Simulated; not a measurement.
# TiAl2: what the fields show

The calculation's input:

```
crystal:
  lattice:
    - [-1.9743548365, 1.9743548365, 12.0765160558]
    - [1.9743548365, -1.9743548365, 12.0765160558]
    - [1.9743548365, 1.9743548365, -12.0765160558]
  atoms:
    - { symbol: Ti, position: [0.67200248, 0.17200248, 0.5] }
    - { symbol: Ti, position: [0.92200248, 0.92200248, 0.0] }
    - { symbol: Ti, position: [0.82799752, 0.32799752, 0.5] }
    - { symbol: Ti, position: [0.07799752, 0.07799752, 0.0] }
    - { symbol: Al, position: [0.41361949, 0.41361949, 0.0] }
    - { symbol: Al, position: [0.25003366, 0.25003366, 0.0] }
    - { symbol: Al, position: [0.74996634, 0.74996634, 0.0] }
    - { symbol: Al, position: [0.33638051, 0.83638051, 0.5] }
    - { symbol: Al, position: [0.16361949, 0.66361949, 0.5] }
    - { symbol: Al, position: [0.49996634, 0.99996634, 0.5] }
    - { symbol: Al, position: [3.366e-05, 0.50003366, 0.5] }
    - { symbol: Al, position: [0.58638051, 0.58638051, 0.0] }
basis:
  ecutwfc: 420
kpoints:
  mp_grid: { grid: [12, 12, 12] }
hamiltonian:
  xc: pbe
scf:
  occupations: { method: gaussian, width: 0.1 }
output:
  forces: true
  stress: true
  eigenvalues: true
  write_density: true
  write_potential: true
  elf: true
  volumetric_format: npy
relax:
  adjacent_minimum: "off"
  f_tol: 0.01
  max_steps: 80
  cell: { stress_tol: 0.05 }
```

Run with:

```sh
dft run input.yaml --threads 2 --pin off --max-ram 5120MiB --backend cpu --events-out ev --progress --plain --runs-dir out
```

Below, planes, directions and counts refer to the conventional cell (a = 3.97 Å, b = 3.97 Å, c = 24.31 Å, α = 90.00°, β = 90.00°, γ = 90.00°).

The fields are those of the relaxed geometry.

Space group I4₁/amd; a cell that goes back to a database of computed crystals (as listed there, or changed since), not necessarily the ambient phase; computed without spin polarisation.

Method: DFT PBE, scalar-relativistic, plane waves, PAW.

The density is the valence pseudo-density of a PAW calculation; it isn't the true density close to the nuclei.

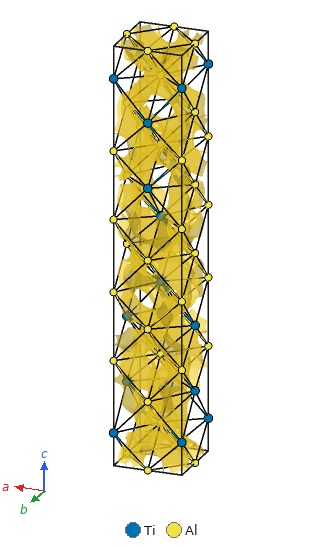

Figure 1. Isosurface of the ELF at 0.6 (yellow), seen at an oblique angle. Only the valence region is drawn (cores and ρ < 0.01 e/Å³ removed). Sticks mark near contacts.

Describe the localisation domains.

Answer. At this value the surface marks out one network that runs through the whole crystal, counted in one cell of 24 atoms. Any copies at cell faces, edges or corners count once. Profiles from the grid: Al–Al (2.73 Å): the ELF peaks at about 0.70 between the atoms. Ti–Al (2.74 Å): the ELF is about 0.30 at the midpoint.

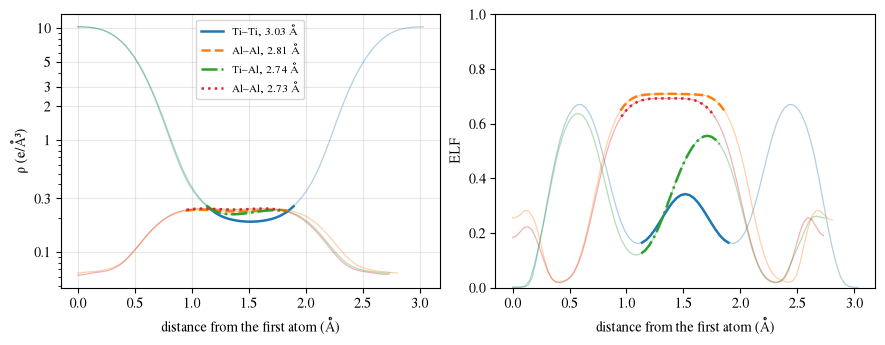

Figure 2. Valence pseudo-density and electron localisation function along straight lines between neighbouring atoms. Thin, pale parts lie inside the atomic spheres.

Compare the contacts.

Answer. Ti–Ti (3.03 Å): the density is about 0.19 e/Å³ at the midpoint; the ELF is about 0.35 at the midpoint.
Al–Al (2.81 Å): ρ is about 0.23 e/Å³ halfway; the ELF peaks at about 0.70 between the atoms.
Ti–Al (2.74 Å): ρ is about 0.22 e/Å³ halfway; the ELF is about 0.30 at the midpoint.
Al–Al (2.73 Å): ρ at the midpoint is about 0.24 e/Å³; the ELF peaks at about 0.70 between the atoms.

Does the calculation make it a metal, or give it a gap?

Answer. It is gapless in this calculation (a metal or semimetal).

Run time: a run of the PBE cell relaxation behind this (12 atoms in its input) took 3.1 min of wall time on 2 threads of Intel Xeon Platinum 8375C (Ice Lake), with a peak memory of 1.3 GiB. The host was shared, so the time is rough. The program was a development build.
